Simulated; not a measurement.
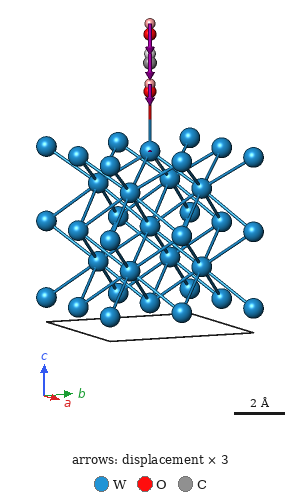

A constrained relaxation of a slab of composition W20CO2 (cut from the Im-3m phase). The starting structure is drawn faded, the final one solid; purple arrows show the displacements, 3 times their true length.

The picture is a ball-and-stick view of the cell of the calculation, outlined in the plane, without the vacuum (origin shifted), seen slightly off an axis.

Case: 1 CO2 a cell, donor, over a top W site. The slab is the (1 0 0) face of W with CO2 on it. 8 atoms are held fixed.

All numbers below come from DFT PBE, scalar-relativistic, plane waves, PAW. (plane-wave cutoff 420 eV; k-point mesh 3 × 3 × 1; occupations gaussian; smearing width 0.1 eV; no spin polarisation; dipole correction; atoms relaxed in a fixed cell; force threshold 0.04 eV/Å; at most 100 steps)

Q: What happened in the run?

A: The energy falls by 0.406 eV per cell of the calculation in 5 accepted moves (8 points after the start). The largest force component goes from 5.5 to 0.0073 eV/Å. The line search rejected the trial steps at points 2, 4 of the run, counted from 0. 1 step only repeated the SCF at the same geometry. The largest move is that of an O atom, 0.44 Å along the normal (−c). Largest moves by element: O 0.44 Å, C 0.37 Å, W 0.03 Å. The cell doesn't change. Some distances before and after: O–W 2.780 → 2.444 Å, C–O 1.238 → 1.168 Å, W–W 3.045 → 3.074 Å, W–W 2.643 → 2.657 Å. Cost: 99 s on 4 threads of Intel(R) Xeon(R) 6975P-C (Granite Rapids), on a shared host, peak memory 2.6 GiB.

Limits of the set-up: the periodic images lie only 6.4 Å apart, so the values are limited by the cell's size.
